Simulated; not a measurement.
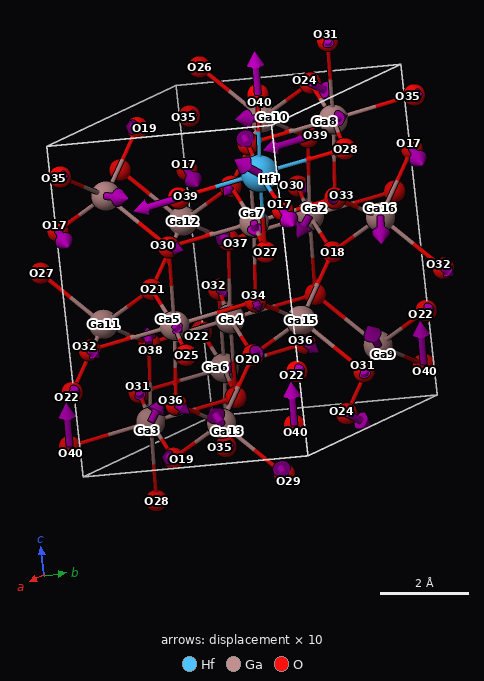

This is a relaxation of a defect cell of composition HfGa₁₅O₂₄. The starting structure is drawn; purple arrows show the displacements, magnified 10 times.

Style: ball-and-stick. Shown: the cell of the calculation, slightly off an axis.

Computed with an electronic-structure code, DFT PBEsol, scalar-relativistic, plane waves, PAW. Set-up: plane-wave cutoff 420 eV; k-point mesh 2 × 2 × 2; occupations gaussian; smearing width 0.02 eV; mesh shifted by (0.5, 0.5, 0.5); collinear spin; atoms relaxed in a fixed cell; force threshold 0.03 eV/Å; at most 40 steps.

**Describe the change and its energy.**

After 4 geometry steps the energy has fallen by 0.642 eV per cell of the calculation. The largest force component goes from 1.8 to 0.015 eV/Å. The largest move is that of an O atom, 0.11 Å roughly along [1 −1 0]. By element the largest moves are O 0.11 Å, Ga 0.09 Å, Hf 0.09 Å. The lattice vectors keep their values. Near-neighbour distances that change, for instance: Hf–O 2.017 → 2.113 Å, Hf–O 1.943 → 2.023 Å, Hf–O 2.076 → 2.154 Å, Ga–O 2.076 → 2.016 Å. Bond angles that change, for instance: Ga–O–Ga 124.0° → 130.1°, Ga–O–Ga 124.0° → 129.0°, O–Hf–O 169.7° → 165.3°. The program noted that the starting moments weren't kept. Cost: 120 s on 8 threads of Arm Neoverse V2, with other jobs on the host, peak memory 3.6 GiB.

Limits of the set-up: the k-point mesh may be coarse for a cell with partly filled bands; the periodic images lie only 7.5 Å apart, so the values are limited by the cell's size.
